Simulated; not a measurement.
Run report: Si2N2O, geometry relaxation (part 1 of 2)

- system: Si2N2O (Cmc2₁, 10 atoms in the cell)
- method: DFT, PBE, plane waves, PAW, no spin polarisation

The structure derives from an entry of the Crystallography Open Database. Some settings of this run were made unusual or wrong on purpose.

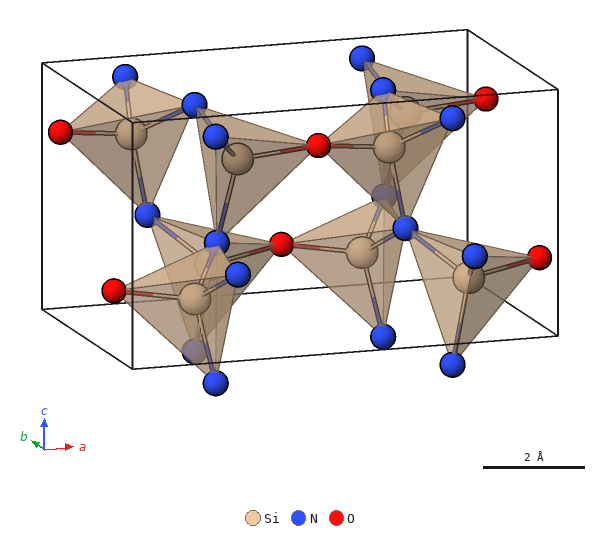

Figure 1. The structure as given in the input (polyhedral view of the cell 2 times as large as that of the calculation, set on its symmetry axes, seen slightly off an axis; polyhedra are completed across the faces of the cell).

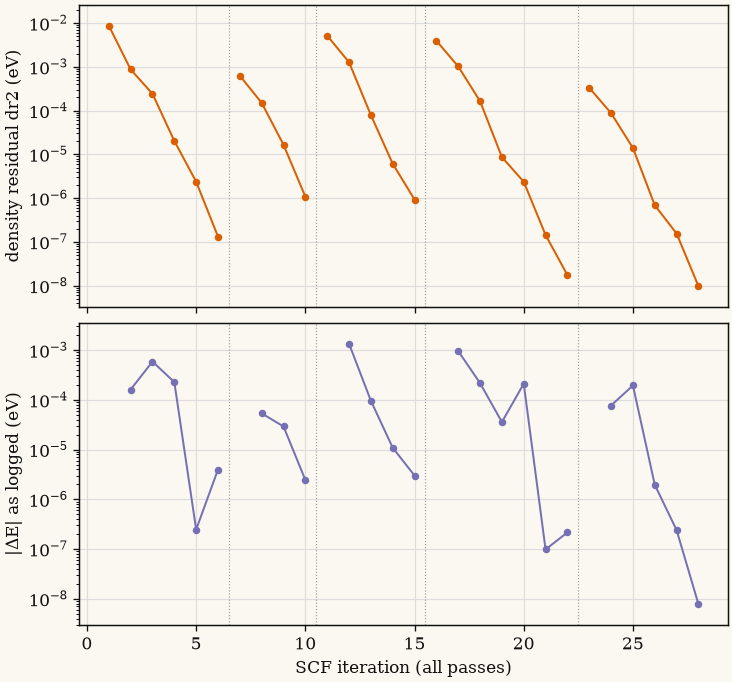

Figure 2. Convergence of the self-consistent field: density residual dr2 and size of the energy change against the SCF iteration. The dotted lines part the SCF passes of the relaxation: geometry steps, rejected trials and re-solves on a re-selected basis. The 5 passes take 4 to 7 iterations each, 28 in all.

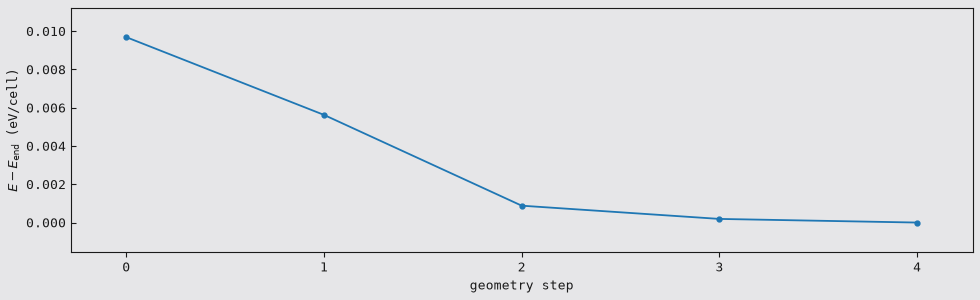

Figure 3. Progress of the relaxation, step by step (the first geometry is step 0 here and step 1 in the log).

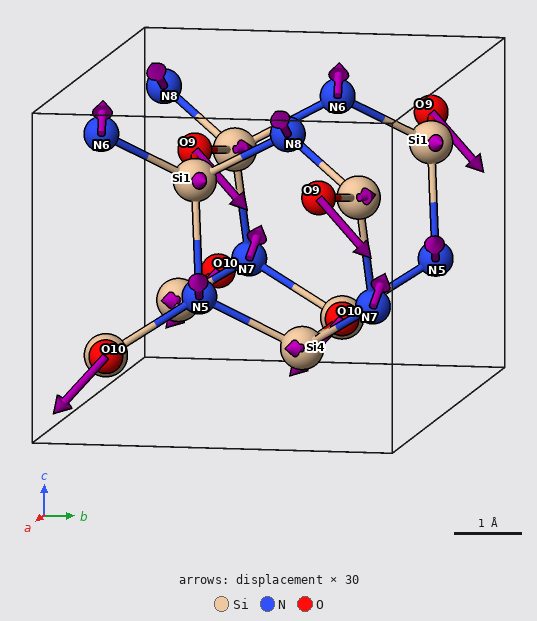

Figure 4. The starting structure with the displacements as pink arrows, magnified 30 times (ball-and-stick view of the cell 2 times as large as that of the calculation, set on its symmetry axes, seen slightly off an axis). The largest moves, 0.041 Å, are those of O9 and O10. By element the largest moves are O 0.041 Å, N 0.024 Å, Si 0.011 Å. The cell stays as it was. Among the contacts that change: Si1–N5 1.770 → 1.758 Å. Among the angles that change: Si2–O10–Si4 153.3° → 155.7°. The space group stays Cmc2_1 (No. 36). After 4 geometry steps the energy has fallen by 9.7 meV per cell of the calculation. The largest force component goes from 0.21 to 0.00093 eV/Å. (Atoms are counted from 1 in the order of the input.)

These pictures come from the run below.

### Input
```yaml
crystal:
  lattice:
    - [4.4816174733, -2.7741297247, 0.0]
    - [4.4816174733, 2.7741297247, 0.0]
    - [0.0, 0.0, 5.0435402251]
  atoms:
    - { symbol: Si, position: [0.0289567597, 0.327075465, 0.2755745461] }
    - { symbol: Si, position: [0.9710432403, 0.672924535, 0.7755745461] }
    - { symbol: Si, position: [0.672924535, 0.9710432403, 0.2755745461] }
    - { symbol: Si, position: [0.327075465, 0.0289567597, 0.7755745461] }
    - { symbol: "N", position: [0.0988176282, 0.3444537627, 0.6165343906] }
    - { symbol: "N", position: [0.9011823718, 0.6555462373, 0.1165343906] }
    - { symbol: "N", position: [0.6555462373, 0.9011823718, 0.6165343906] }
    - { symbol: "N", position: [0.3444537627, 0.0988176282, 0.1165343906] }
    - { symbol: O, position: [0.7955306542, 0.2044693458, 0.2317821268] }
    - { symbol: O, position: [0.2044693458, 0.7955306542, 0.7317821268] }
basis:
  ecutwfc: 420
kpoints:
  mp_grid: { grid: [6, 6, 6] }
hamiltonian:
  xc: pbe
scf:
  occupations: { method: gaussian, width: 2.0 }
  max_iter: 75
output:
  forces: true
  eigenvalues: true
  stress: true
relax:
  adjacent_minimum: "off"
  f_tol: 0.008
  max_steps: 40
```

Run as:
```bash
dft run input.yaml --threads 2 --pin off --max-ram 5120MiB --backend cpu --events-out ev --progress --plain --runs-dir out
```

### The program's output
```
Warning: output.stress: scf.convergence.dr2_threshold = 6.4e-8 eV (the default of a walk held to its f_tol) is looser than the 1e-9 eV advised for a printed stress (1e-10 eV for each atom of the cell: 10). What an SCF threshold leaves in a stress goes as its square root, and in the free energy as the threshold itself, and one threshold admits the most on a small cell: of the crystals measured, under no hybrid functional and no lock of the moments, on runs that ended without the residual-converged pass, on stresses that held no estimate of that error, the worst erred by over 100 MPa in a component at 1e-7 eV an atom and by under 5 at 1e-10. Every solve of this run answers to scf.convergence.dr2_threshold, and the tensor of one is reported: a single SCF on the reported geometry and on this run's grids (its basis.xc_grid and basis.ecutrho_ratio typed), with scf.convergence.dr2_threshold at 1e-9 eV or tighter, prints it and tightens no other solve. Else set scf.convergence.dr2_threshold to 1e-9 eV or tighter. The threshold is an SCF's pass mark: one that does not reach it within its budget of iterations ends unconverged, or closes short of it on a stop that the run arms, and scf.convergence.dr2_threshold's page says what that costs each kind of run
The last accepted step is kept in [file] (removed where the run ends without a failure and the disk answers)
band count auto-derived: 43 (N_el = 48.0; filled up to band 24; 34 by the electrons, moments and atoms)
Engine: dft, x86_64-unknown-linux-gnu
Pseudopotentials: kind: paw
Pseudopotential: Si, paw, valence charge 4, recommended cutoff 420 eV (normal), Si.paw
Pseudopotential: N, paw, valence charge 5, recommended cutoff 420 eV (normal), N.paw
Pseudopotential: O, paw, valence charge 6, recommended cutoff 420 eV (normal), O.paw
Functional definition: PBE
  parameter kappa = 0.804
  parameter beta = 0.06672455060314922
  exchange = pbe_x(kappa = kappa, mu = beta*pi^2/3)
  correlation = pbe_c(beta = beta)
Crystal: 10 atoms, lattice volume = 125.409 Å³
Basis set: ecut = 420 eV, 2463 PW (Γ), exchange–correlation on 72×72×72 points (8 copies of the dense FFT grid, shifted against one another)
Bands: 43, of which v1, the nominal top of the filled ones, is band 24 counted from 1 (23 counted from 0)
Symmetry: 4 space group operations
Space group: Cmc21 (ITA 36), of the structure as read, at distance tolerance 5.0e-5 Å
k-points: 52 of 216 (time reversal used)
Non-local potential: Si, projectors of the file, l = 0: 2, l = 1: 2, l = 2: 2
Non-local potential: N, projectors of the file, l = 0: 2, l = 1: 2, l = 2: 1
Non-local potential: O, projectors of the file, l = 0: 2, l = 1: 2, l = 2: 1
PAW form: soft (Blöchl's): semilocal exchange-correlation on the pseudo side does not see the compensation charge
PAW one-centre angular grid: Si, 110 points (default); XC on 64 Gauss nodes
PAW one-centre angular grid: N, 110 points (default); XC on 64 Gauss nodes
PAW one-centre angular grid: O, 110 points (default); XC on 64 Gauss nodes
Initial density: superposition of atomic densities (neutral atoms: chi_scale 0, normalization atom), corrected by the library's trained network
Initial wavefunctions: pseudopotential atomic-orbital guess
Functional: x = pbe(κ = 0.804, μ = 0.2195149727645171), c = pbe(β = 0.06672455060314922)
SCF iter   1: F=—  HF=-5225.240864 eV  |F-HF|=—  |Δ(HF+E_count)|=         —  Δρ=2.79e-3  dr2=8.73e-3  ethr=1.77e-3  ⟨swp⟩=7.3  Hψ=11131  notcnv=0
preconditioner: auto → Resta (q_TF=auto, 2.325 Å⁻¹)  ε∞=3.0  [insulator: Δε(μ)=4.571 eV  Ē_g=16.424 eV  σ=2.000 eV  W_gap=0.88  n_scr=22 (ndim 8)  ℏωp=23.0 eV  f_vac=0.108  D(μ)=0.23/eV (n_scr^D=0)  ε∞_Penn≈3.0]
SCF iter   2: F=—  HF=-5225.241025 eV  |F-HF|=—  |Δ(HF+E_count)|=   1.61e-4  Δρ=1.25e-3  dr2=8.71e-4  ethr=1.82e-5  ⟨swp⟩=2.2  Hψ=3637  notcnv=0
SCF iter   3: F=—  HF=-5225.241614 eV  |F-HF|=—  |Δ(HF+E_count)|=   5.88e-4  Δρ=5.86e-4  dr2=2.42e-4  ethr=1.82e-6  ⟨swp⟩=2.2  Hψ=3536  notcnv=0
SCF iter   4: F=—  HF=-5225.241842 eV  |F-HF|=—  |Δ(HF+E_count)|=   2.28e-4  Δρ=1.45e-4  dr2=2.03e-5  ethr=5.04e-7  ⟨swp⟩=2.7  Hψ=3869  notcnv=0
SCF iter   5: F=—  HF=-5225.241842 eV  |F-HF|=—  |Δ(HF+E_count)|=   2.46e-7  Δρ=4.84e-5  dr2=2.37e-6  ethr=4.23e-8  ⟨swp⟩=2.0  Hψ=3388  notcnv=0
SCF iter   6: F=-5225.241846 eV  HF=-5225.241846 eV  |F-HF|=1.85e-7  |Δ(HF+E_count)|=   3.97e-6  Δρ=1.05e-5  dr2=1.32e-7  ethr=3.33e-9  ⟨swp⟩=8.9  Hψ=11277  notcnv=0
SCF 1 converged in 6 iterations: F = -5225.241846 eV  dr2 = 1.32e-7
  greatest PAW one-centre occupation: 0.862 electrons in one spin orbital (limit 2), on the O atom at site 9 (counted from 0), in its partial waves of l = 0
relax step   1: F+E_penalty+E_count = -5225.24184644 eV  Δ(F+E_penalty+E_count) = +0.000e0 eV  max|allowed force component| = 2.083e-1 eV/Å  Δτ_max = 0.0000 Å  (6 SCF iters, dr2 threshold 1.60e-6 eV, accepted)
Initial density: handed on by an earlier stage of this run
Initial wavefunctions: those handed on with the density
iter 1 solved again at ethr=1.28e-6 eV; its pass at ethr=3.10e-3 eV (dr2=6.16e-4 eV) is discarded
SCF iter   1: F=—  HF=-5225.245886 eV  |F-HF|=—  |Δ(HF+E_count)|=         —  Δρ=8.38e-4  dr2=6.27e-4  ethr=1.28e-6  ⟨swp⟩=3.0  Hψ=7665  notcnv=0
preconditioner: auto → Resta (q_TF=auto, 2.325 Å⁻¹)  ε∞=3.0  [insulator: Δε(μ)=4.600 eV  Ē_g=16.432 eV  σ=2.000 eV  W_gap=0.89  n_scr=22 (ndim 8)  ℏωp=23.0 eV  f_vac=0.109  D(μ)=0.22/eV (n_scr^D=0)  ε∞_Penn≈3.0]
SCF iter   2: F=—  HF=-5225.245939 eV  |F-HF|=—  |Δ(HF+E_count)|=   5.35e-5  Δρ=4.18e-4  dr2=1.50e-4  ethr=1.28e-6  ⟨swp⟩=1.9  Hψ=2964  notcnv=0
SCF iter   3: F=—  HF=-5225.245910 eV  |F-HF|=—  |Δ(HF+E_count)|=   2.92e-5  Δρ=1.35e-4  dr2=1.66e-5  ethr=3.13e-7  ⟨swp⟩=3.0  Hψ=3275  notcnv=0
SCF iter   4: F=-5225.245908 eV  HF=-5225.245908 eV  |F-HF|=4.21e-8  |Δ(HF+E_count)|=   2.45e-6  Δρ=3.35e-5  dr2=1.08e-6  ethr=5.65e-9  ⟨swp⟩=8.6  Hψ=10136  notcnv=0
SCF 2 converged in 4 iterations: F = -5225.245908 eV  dr2 = 1.08e-6
relax step   2: F+E_penalty+E_count = -5225.24590759 eV  Δ(F+E_penalty+E_count) = -4.061e-3 eV  max|allowed force component| = 1.505e-1 eV/Å  Δτ_max = 0.0064 Å  (4 SCF iters, dr2 threshold 2.71e-6 eV, accepted)
SCF iter   1: F=—  HF=-5225.252102 eV  |F-HF|=—  |Δ(HF+E_count)|=         —  Δρ=2.33e-3  dr2=5.16e-3  ethr=9.99e-5  ⟨swp⟩=2.0  Hψ=4691  notcnv=0
preconditioner: auto → Resta (q_TF=auto, 2.325 Å⁻¹)  ε∞=3.0  [insulator: Δε(μ)=4.610 eV  Ē_g=16.447 eV  σ=2.000 eV  W_gap=0.89  n_scr=22 (ndim 8)  ℏωp=23.0 eV  f_vac=0.110  D(μ)=0.22/eV (n_scr^D=0)  ε∞_Penn≈3.0]
SCF iter   2: F=—  HF=-5225.250756 eV  |F-HF|=—  |Δ(HF+E_count)|=   1.35e-3  Δρ=1.17e-3  dr2=1.27e-3  ethr=1.08e-5  ⟨swp⟩=1.0  Hψ=2652  notcnv=0
SCF iter   3: F=—  HF=-5225.250660 eV  |F-HF|=—  |Δ(HF+E_count)|=   9.61e-5  Δρ=2.98e-4  dr2=7.91e-5  ethr=2.64e-6  ⟨swp⟩=2.8  Hψ=3212  notcnv=0
SCF iter   4: F=—  HF=-5225.250649 eV  |F-HF|=—  |Δ(HF+E_count)|=   1.09e-5  Δρ=8.49e-5  dr2=6.10e-6  ethr=1.65e-7  ⟨swp⟩=2.3  Hψ=3331  notcnv=0
SCF iter   5: F=-5225.250652 eV  HF=-5225.250652 eV  |F-HF|=1.99e-7  |Δ(HF+E_count)|=   3.00e-6  Δρ=3.07e-5  dr2=9.27e-7  ethr=2.95e-9  ⟨swp⟩=9.2  Hψ=10469  notcnv=0
SCF 3 converged in 5 iterations: F = -5225.250652 eV  dr2 = 9.27e-7
  greatest PAW one-centre occupation: 0.861 electrons in one spin orbital (limit 2), on the O atom at site 9 (counted from 0), in its partial waves of l = 0
relax step   3: F+E_penalty+E_count = -5225.25065156 eV  Δ(F+E_penalty+E_count) = -4.744e-3 eV  max|allowed force component| = 3.894e-2 eV/Å  Δτ_max = 0.0184 Å  (5 SCF iters, dr2 threshold 1.42e-6 eV, accepted)
```

Time and hardware: the run behind this (10 atoms in its input) took 1.9 min (wall time) on 2 threads of Intel Xeon at 2.5 GHz (Skylake/Cascade Lake), with a peak memory of 0.54 GiB. The host was shared, so the time is rough. The program was a development build.
